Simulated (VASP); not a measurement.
Input of the run:

POSCAR:
```
InP                                     
1.0
   -0.0000000000      2.9522776886      2.9522776886
    2.9522776886      0.0000000000      2.9522776886
    2.9522776886      2.9522776886      0.0000000000
  In              P             
     1     1
Direct
     0.0000000000000000    0.0000000000000000    0.0000000000000000
     0.7500000000000000    0.7500000000000000    0.7500000000000000
```

INCAR.step1:
```
SYSTEM = InP
PREC = Accurate ; ENCUT = 450
EDIFF = 1E-6 ; ISMEAR = 0
SIGMA = 0.02 ; LREAL = .False.
LASPH = .True. ; NELM = 120
ALGO = Normal ; ISIF = 2
LWAVE = .False. ; LCHARG = .True.
GGA = PE ; KPAR = 2
```

KPOINTS.step1:
```
regular mesh
0
Gamma
  10 10 10
  0 0 0
```

INCAR.step2:
```
SYSTEM = InP
PREC = Accurate ; ENCUT = 450
EDIFF = 1E-6 ; ISMEAR = 0
SIGMA = 0.05 ; LREAL = .False.
LASPH = .True. ; NELM = 120
ALGO = Normal ; ISIF = 2
LWAVE = .False. ; LCHARG = .False.
GGA = PE ; KPAR = 2
ICHARG = 11
```

KPOINTS.step2:
```
path GXWKGLUWLK,UX
15
line-mode
reciprocal
 0.0000000000  0.0000000000  0.0000000000  G
 0.5000000000  0.0000000000  0.5000000000  X

 0.5000000000  0.0000000000  0.5000000000  X
 0.5000000000  0.2500000000  0.7500000000  W

 0.5000000000  0.2500000000  0.7500000000  W
 0.3750000000  0.3750000000  0.7500000000  K

 0.3750000000  0.3750000000  0.7500000000  K
 0.0000000000  0.0000000000  0.0000000000  G

 0.0000000000  0.0000000000  0.0000000000  G
 0.5000000000  0.5000000000  0.5000000000  L

 0.5000000000  0.5000000000  0.5000000000  L
 0.6250000000  0.2500000000  0.6250000000  U

 0.6250000000  0.2500000000  0.6250000000  U
 0.5000000000  0.2500000000  0.7500000000  W

 0.5000000000  0.2500000000  0.7500000000  W
 0.5000000000  0.5000000000  0.5000000000  L

 0.5000000000  0.5000000000  0.5000000000  L
 0.3750000000  0.3750000000  0.7500000000  K

 0.6250000000  0.2500000000  0.6250000000  U
 0.5000000000  0.0000000000  0.5000000000  X
```

System: zincblende InP, space group F-43m, 2 atoms in the primitive cell.

Level of theory: PBE, VASP PAW PBE potentials, release 64 (In_d, P), no spin polarisation, no spin-orbit coupling, 10×10×10 k mesh, 450 eV cutoff, Gaussian smearing of 0.02 eV; code VASP 6.6.1.

What does the calculation give for the electronic structure? The path is Γ–X–W–K–Γ–L–U–W–L–K|U–X.

The material is gapped. The gap along this path is 0.59 eV and direct: both edges lie at Γ. Three bands meet at the valence-band top at Γ: it is triply degenerate (spin aside). The direct gaps are 4.25 eV at U, 4.25 eV at K and 2.39 eV at L.

Spin-orbit coupling is left out, which matters for In. LDA, GGA and most meta-GGA functionals understate gaps. The cell was derived from a database entry in an earlier step, so it needn't be the measured one.

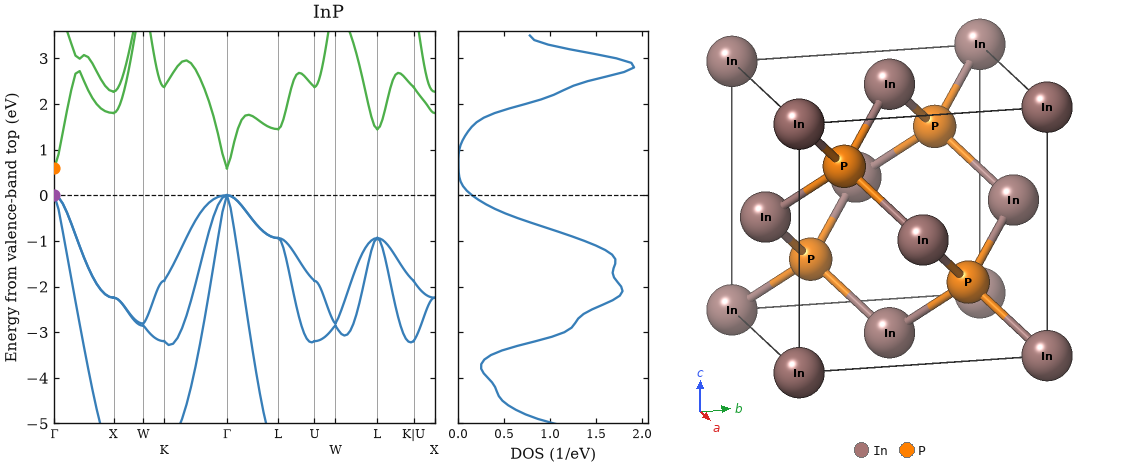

Band structure and density of states, beside the structure. Energies are counted from the top of the valence band. The DOS curve is built from the levels of the k mesh with Gaussians 0.55 eV wide, which also blur the band edges; ripples of that width can come from the mesh.

Time and hardware: the PBE band structure behind this (2 atoms in its input) took 31 s (wall time) on 2 MPI ranks of Intel Xeon Platinum 8488C (Sapphire Rapids). Command: `mpirun -np 2 vasp_std > vasp.out`. The host was shared with other jobs.
